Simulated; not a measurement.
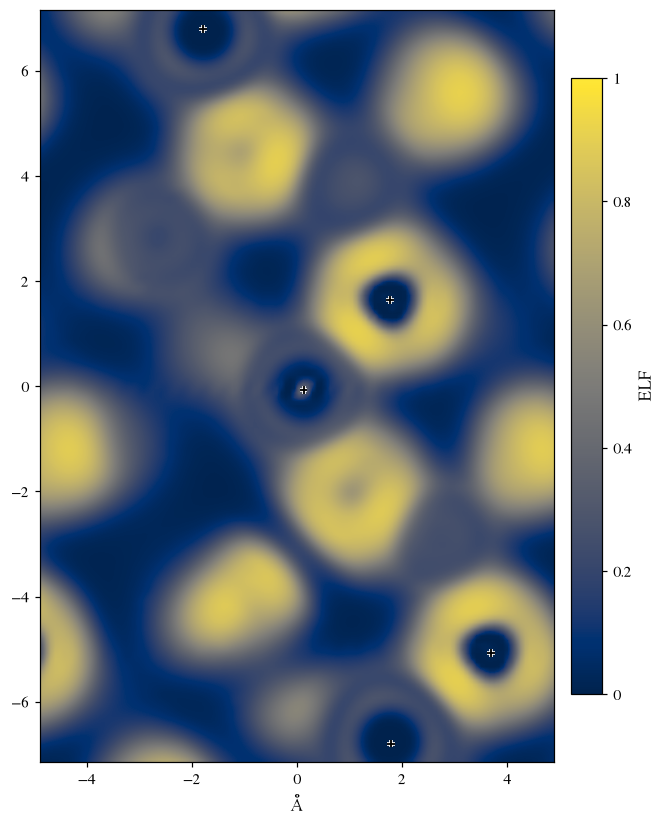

The ELF on a plane through atoms (crosses mark nuclei in the plane).

Method: DFT PBE, scalar-relativistic, plane waves, PAW.

Candidates:
A. In6Ga7P15 (cell with a defect), a = 9.08 Å, b = 9.08 Å, c = 9.08 Å, α = 72.36°, β = 72.36°, γ = 72.36°. 
B. ZnSe, a = 5.67 Å, b = 4.01 Å, c = 12.02 Å, α = 90.00°, β = 90.00°, γ = 90.00°. Space group F-43m; computed pressure about 2 GPa in this cell.

### Which candidate gave the map?

Candidate A: In6Ga7P15 on the (11̄0) plane of the calculation cell, which holds In, Ga and P. Ga–P (2.37 Å): the ELF peaks at about 0.90 in the valence shell of P, 0.9 Å from its nucleus, and is about 0.75 at the midpoint.

Wall-clock times: PBE single point (12 atoms), 51 s on 2 threads; PBE relaxation (28 atoms), 2.1 min on 4 threads. They ran on Arm Neoverse V2. This isn't a like-for-like benchmark. The hosts were shared, and the program was a development build.
